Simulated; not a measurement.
**Single-point calculation of W3Si2**

The run: single-point calculation of W3Si2 (P4/mbm, 10 atoms in the cell). Method and program: DFT PBE, scalar-relativistic, plane waves, PAW, no spin polarisation.

The structure derives from a Materials Project entry.

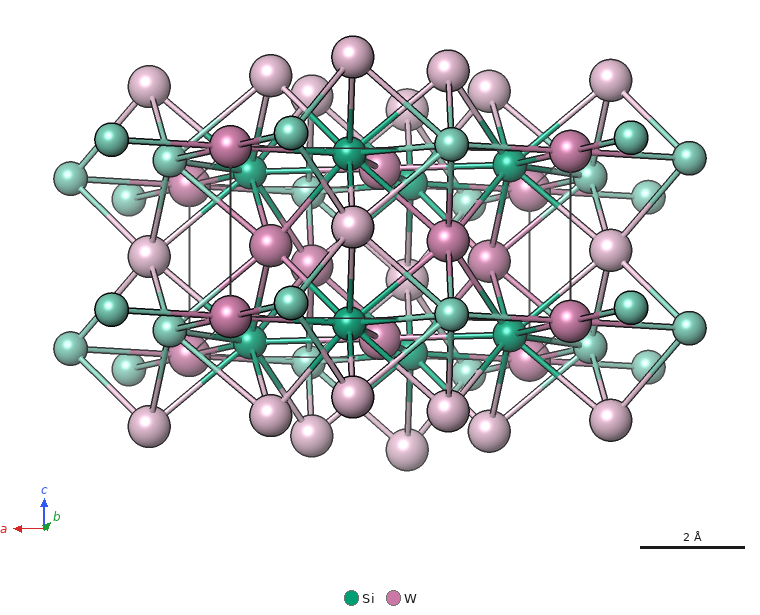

The structure as given in the input (ball-and-stick view of the cell of the calculation, seen at an oblique angle; neighbours outside the cell are drawn fainter). An atom can appear more than once, as a periodic image. Near neighbours in the periodic cell (some may lie outside the picture): Si has 1 Si at 2.52 Å and 8 W at 2.55 to 2.58 Å; W has 4 Si at 2.58 Å; W has 6 Si at 2.55 to 2.56 Å.

Input:
```yaml
crystal:
  lattice:
    - [6.6300342967, 0.0, 0.0]
    - [0.0, 6.6300342967, 0.0]
    - [0.0, 0.0, 3.3123213826]
  atoms:
    - { symbol: Si, position: [0.1342329886, 0.6342329886, 0.0] }
    - { symbol: Si, position: [0.8657670114, 0.3657670114, 0.0] }
    - { symbol: Si, position: [0.6342329886, 0.8657670114, 0.0] }
    - { symbol: Si, position: [0.3657670114, 0.1342329886, 0.0] }
    - { symbol: W, position: [0.5, 0.5, 0.0] }
    - { symbol: W, position: [0.0, 0.0, 0.0] }
    - { symbol: W, position: [0.6595119696, 0.1595119696, 0.5] }
    - { symbol: W, position: [0.3404880304, 0.8404880304, 0.5] }
    - { symbol: W, position: [0.1595119696, 0.3404880304, 0.5] }
    - { symbol: W, position: [0.8404880304, 0.6595119696, 0.5] }
basis:
  ecutwfc: 420
kpoints:
  mp_grid: { grid: [6, 6, 12] }
hamiltonian:
  xc: pbe
scf:
  occupations: { method: gaussian, width: 0.15 }
output:
  forces: true
  stress: true
  eigenvalues: true
  write_density: true
  write_potential: true
  elf: true
  volumetric_format: npy
```

Command:
```bash
dft run input.yaml --threads 2 --pin off --max-ram 5120MiB --backend cpu --events-out ev --progress --plain --runs-dir out
```

Output:
```
Engine: dft, x86_64-unknown-linux-gnu
Pseudopotentials: kind: paw
Pseudopotential: Si, paw, valence charge 4, recommended cutoff 420 eV (normal), Si.paw
Pseudopotential: W, paw, valence charge 14, recommended cutoff 420 eV (normal), W.paw
Functional definition: PBE
  parameter kappa = 0.804
  parameter beta = 0.06672455060314922
  exchange = pbe_x(kappa = kappa, mu = beta*pi^2/3)
  correlation = pbe_c(beta = beta)
Crystal: 10 atoms, lattice volume = 145.601 Å³
Basis set: ecut = 420 eV, 2875 PW (Γ), exchange–correlation on 90×90×48 points (8 copies of the dense FFT grid, shifted against one another)
Bands: 60, of which v1, the nominal top of the filled ones, is band 50 counted from 1 (49 counted from 0)
Symmetry: 16 space group operations
Space group: P4/mbm (ITA 127), of the structure as read, at distance tolerance 5.3e-5 Å
k-points: 70 of 432
Non-local potential: Si, projectors of the file, l = 0: 2, l = 1: 2, l = 2: 2
Non-local potential: W, projectors of the file, l = 0: 3, l = 1: 2, l = 2: 2, l = 3: 1
PAW form: soft (Blöchl's): semilocal exchange-correlation on the pseudo side does not see the compensation charge
PAW one-centre angular grid: Si, 110 points (default); XC on 64 Gauss nodes
PAW one-centre angular grid: W, 590 points (default); XC on 64 Gauss nodes
Initial density: superposition of atomic densities (neutral atoms: chi_scale 0, normalization atom), corrected by the library's trained network
Initial wavefunctions: pseudopotential atomic-orbital guess
Functional: x = pbe(κ = 0.804, μ = 0.2195149727645171), c = pbe(β = 0.06672455060314922)
SCF iter   1: F=—  HF=-64852.081790 eV  |F-HF|=—  |Δ(HF+E_count)|=         —  Δρ=8.25e-3  dr2=1.12e-1  ethr=1.77e-3  ⟨swp⟩=6.0  Hψ=16304  notcnv=0
preconditioner: auto → Kerker (q_TF=auto, 2.563 Å⁻¹)  [metal: Δε(μ)=0.013 eV  Ē_g=5.829 eV  σ=0.150 eV  W_gap=0.05  n_scr=38 (ndim 8)  ℏωp=22.2 eV  f_vac=0.000  D(μ)=5.49/eV (n_scr^D=38)]
SCF iter   2: F=—  HF=-64852.064996 eV  |F-HF|=—  |Δ(HF+E_count)|=   1.68e-2  Δρ=4.41e-3  dr2=2.85e-2  ethr=1.12e-4  ⟨swp⟩=1.2  Hψ=4843  notcnv=0  defer=1
SCF iter   3: F=—  HF=-64852.060335 eV  |F-HF|=—  |Δ(HF+E_count)|=   4.66e-3  Δρ=5.79e-4  dr2=4.95e-4  ethr=2.85e-5  ⟨swp⟩=2.0  Hψ=5087  notcnv=0  defer=1
SCF iter   4: F=—  HF=-64852.060326 eV  |F-HF|=—  |Δ(HF+E_count)|=   8.73e-6  Δρ=1.72e-4  dr2=6.10e-5  ethr=4.95e-7  ⟨swp⟩=2.0  Hψ=5765  notcnv=0  defer=1
SCF iter   5: F=—  HF=-64852.060305 eV  |F-HF|=—  |Δ(HF+E_count)|=   2.07e-5  Δρ=3.26e-5  dr2=2.37e-6  ethr=6.10e-8  ⟨swp⟩=2.0  Hψ=5692  notcnv=0  defer=2
SCF iter   6: F=-64852.060305 eV  HF=-64852.060305 eV  |F-HF|=5.08e-8  |Δ(HF+E_count)|=   5.19e-7  Δρ=7.19e-6  dr2=9.86e-8  ethr=1.00e-10  ⟨swp⟩=13.8  Hψ=31990  notcnv=0
SCF 1 converged in 6 iterations: F = -64852.060305 eV  dr2 = 9.86e-8
  greatest PAW one-centre occupation: 1.000 electrons in one spin orbital (limit 2), on the W atom at site 5 (counted from 0), in its partial waves of l = 0
```

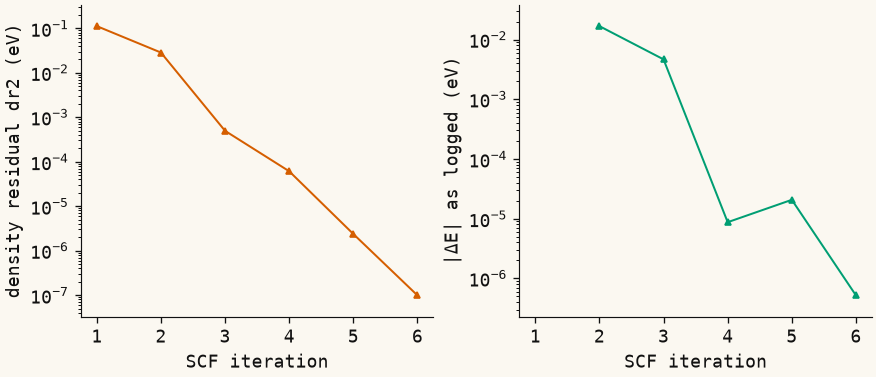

Convergence of the self-consistent field: density residual dr2 and size of the energy change against the SCF iteration. The residual falls at every step.

```
SCF converged after 6 iterations
Free energy (F): -64852.060305 eV
Harris-Foulkes:  -64852.060305 eV  (|F-HF|=5.08e-8)
Internal energy: -64851.995605 eV  (E = F + TS)
E sigma→0 (E₀):  -64852.027955 eV
Entropy (-TS):   -0.064699 eV (-6.470 meV/atom)
Fermi energy:    19.260042 eV
--- Per-component energies (eV) ---
  E_band       = -585.510853
  E_kinetic    = 2887.292567
  E_local      = -4600.650799  (includes V_loc(G=0)·N_el)
  E_nonlocal   = 108.092227
  E_hartree    = 1707.656994
  E_xc         = -1831.421869
  E_vxc        = -1632.072159  (∫ρ·V_xc dr)
  E_paw        = -53428.479423  (= ΣΔE_a)
  E_vpaw       = -763.489302  (= ΣTr[D̂ρ^β])
  E_aug_tail   = -0.000347  (compensation charges beyond the density's cutoff)
  E_ewald      = -9694.484955
  E_smearing   = -0.064699  (= −TS)
  E_closure    = -0.000000  (closes the sum)
  Σ components = -64852.060305   (vs F -64852.060305, Δ=0.00e0)
--- Forces (eV/Å), atoms counted from 1 ---
  atom   1  Si     0.00914265     0.00914265     0.00000000
  atom   2  Si    -0.00914265    -0.00914265     0.00000000
  atom   3  Si     0.00914265    -0.00914265     0.00000000
  atom   4  Si    -0.00914265     0.00914265     0.00000000
  atom   5  W      0.00000000    -0.00000000     0.00000000
  atom   6  W      0.00000000     0.00000000     0.00000000
  atom   7  W      0.01641918     0.01641918     0.00000000
  atom   8  W     -0.01641918    -0.01641918     0.00000000
  atom   9  W      0.01641918    -0.01641918     0.00000000
  atom  10  W     -0.01641918     0.01641918     0.00000000
  max |Σ_I F_I| component: 2.08e-17 eV/Å
--- Stress (GPa, compression-positive) ---
       -0.070863       0.000000       0.000000
        0.000000      -0.070863       0.000000
        0.000000       0.000000       0.119185
  P = ⅓ Tr σ = -0.0075 GPa (-0.075 kbar)
--- Band table (eV; the first three rows and the last of 70) ---
  k-point 0: bands = ["-55.0347", "-55.0285", "-55.0203", "-55.0203", "-54.7461", "-54.7435", "-19.5153", "-19.4588", "-19.4588", "-19.4416", "-19.3369", "-19.3082", "-19.2801", "-19.2767", "-19.2767", "-19.2640", "-19.2640", "-19.2473", "-18.9956", "-18.9956", "-18.9598", "-18.9142", "-18.8747", "-18.8747", "6.2337", "8.5875", "9.8745", "9.8745", "11.7792", "12.9188", "13.3227", "13.4590", "13.4590", "14.4135", "14.5176", "15.2814", "15.4441", "15.9740", "15.9740", "16.1487", "16.1487", "16.5199", "17.0942", "17.1959", "17.5787", "18.1322", "18.4081", "18.4081", "18.7017", "19.1418", "19.1418", "19.3765", "20.0367", "20.0957", "20.0957", "20.3875", "20.4500", "20.5644", "20.7395", "20.8111"]
  k-point 1: bands = ["-55.0342", "-55.0282", "-55.0200", "-55.0200", "-54.7458", "-54.7434", "-19.5136", "-19.4510", "-19.4510", "-19.4421", "-19.3445", "-19.3194", "-19.2948", "-19.2948", "-19.2908", "-19.2624", "-19.2624", "-19.2462", "-18.9871", "-18.9871", "-18.9559", "-18.9252", "-18.8813", "-18.8813", "6.3508", "8.6134", "9.9535", "9.9535", "11.8661", "12.9193", "13.3375", "13.5486", "13.5486", "14.4580", "14.4661", "15.1050", "15.5935", "15.6637", "15.6637", "16.2404", "16.2404", "16.3582", "16.4186", "17.2456", "18.0369", "18.3979", "18.3979", "18.4462", "18.8442", "18.8442", "18.8623", "19.7681", "19.8827", "20.0147", "20.0147", "20.2575", "20.4915", "20.6184", "20.7458", "20.7895"]
  k-point 2: bands = ["-55.0329", "-55.0273", "-55.0191", "-55.0191", "-54.7450", "-54.7431", "-19.5089", "-19.4438", "-19.4288", "-19.4288", "-19.3650", "-19.3492", "-19.3405", "-19.3405", "-19.3199", "-19.2568", "-19.2568", "-19.2434", "-18.9683", "-18.9683", "-18.9548", "-18.9459", "-18.9004", "-18.9004", "6.6936", "8.6696", "10.1763", "10.1763", "12.1366", "12.8839", "13.3048", "13.7811", "13.7811", "14.2016", "14.6074", "14.8751", "15.1874", "15.1874", "15.8001", "15.8781", "16.1862", "16.1862", "16.3787", "16.6825", "18.2460", "18.2460", "18.2703", "18.2703", "18.8463", "19.1363", "19.2742", "19.7301", "19.8160", "19.8160", "19.8728", "20.1336", "20.6122", "20.6467", "20.9453", "20.9453"]
  k-point 69: bands = ["-55.0255", "-55.0255", "-55.0156", "-55.0156", "-54.7417", "-54.7417", "-19.5291", "-19.5291", "-19.4566", "-19.4566", "-19.4178", "-19.4178", "-19.4111", "-19.4111", "-19.2625", "-19.2625", "-19.2357", "-19.2357", "-19.0095", "-19.0095", "-18.9741", "-18.9741", "-18.9256", "-18.9256", "9.2606", "9.2606", "10.2471", "10.2471", "11.9652", "11.9652", "13.8336", "13.8336", "14.2756", "14.2756", "14.5286", "14.5286", "15.1522", "15.1522", "15.2494", "15.2494", "15.9520", "15.9520", "16.1217", "16.1217", "16.2063", "16.2063", "19.0444", "19.0444", "20.2450", "20.2450", "20.5691", "20.5691", "20.6748", "20.6748", "20.9826", "20.9826", "21.3261", "21.3261", "21.3760", "21.3760"]
```

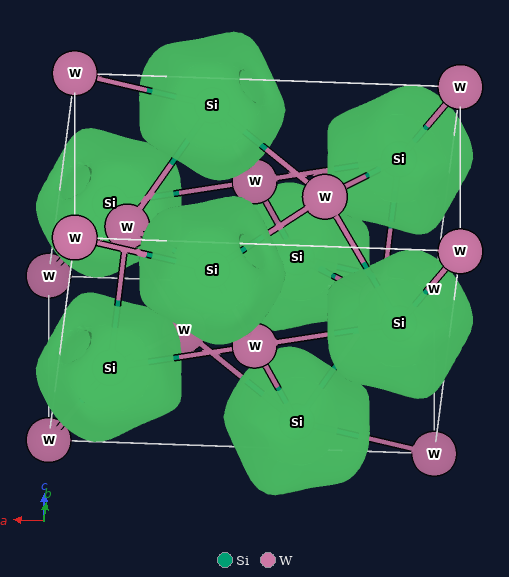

Isosurface of the ELF at 0.55 (green), seen at an oblique angle. Core shells and regions of very low density are left out. Sticks mark near contacts. The outline is the cell set on symmetry axes. Values along some short contacts: Si–Si (2.52 Å): the ELF is about 0.50 at the midpoint. Si–W (2.55 Å): the ELF is about 0.40 at the midpoint. The plotted fields are those of the smooth pseudo-waves, so they aren't physical inside the PAW spheres.

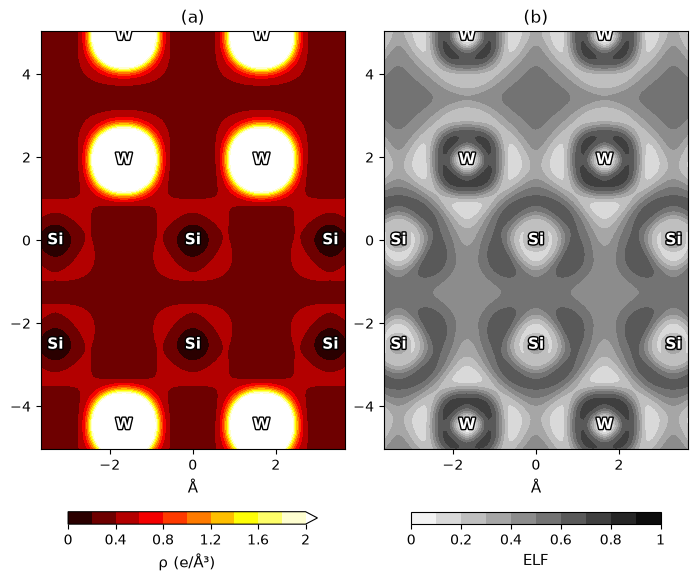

(a) valence electron density; (b) ELF on the (11̄0) plane of the conventional cell. Atoms in the plane: Si and W. Si–Si (2.52 Å): ρ at the midpoint is about 0.37 e/Å³, a local maximum along the line; the ELF is about 0.50 at the midpoint. Si–W (2.55 Å): the density is about 0.44 e/Å³ at the midpoint; the ELF is about 0.40 at the midpoint. Away from the nuclei the density in this plane falls to 0.21 e/Å³ at its lowest. The strong features right at W lie inside the PAW spheres (semicore, d or f shells) and say nothing about bonding.

Key numbers:

```json
{"quantity": "outcome", "value": "converged"}
{"quantity": "space group (tolerance 0.01 Å)", "value": "P4/mbm (127)"}
{"quantity": "electrons treated", "value": "100"}
{"quantity": "free energy", "value": "−64852.0603 eV"}
{"quantity": "Fermi energy", "value": "19.260 eV"}
{"quantity": "gap on the k-point mesh", "value": "none (metallic)"}
{"quantity": "pressure", "value": "−0.01 GPa"}
{"quantity": "largest force (length of the vector)", "value": "0.023 eV/Å"}
{"quantity": "hardware", "value": "2 threads of Intel Xeon @ 2.50GHz (Skylake/Cascade Lake), 189 GiB of memory available, shared host"}
{"quantity": "wall time", "value": "43 s (CPU time 82 s)"}
{"quantity": "peak memory", "value": "0.72 GiB"}
```

Notes:

Spin–orbit coupling is left out, which matters for W.
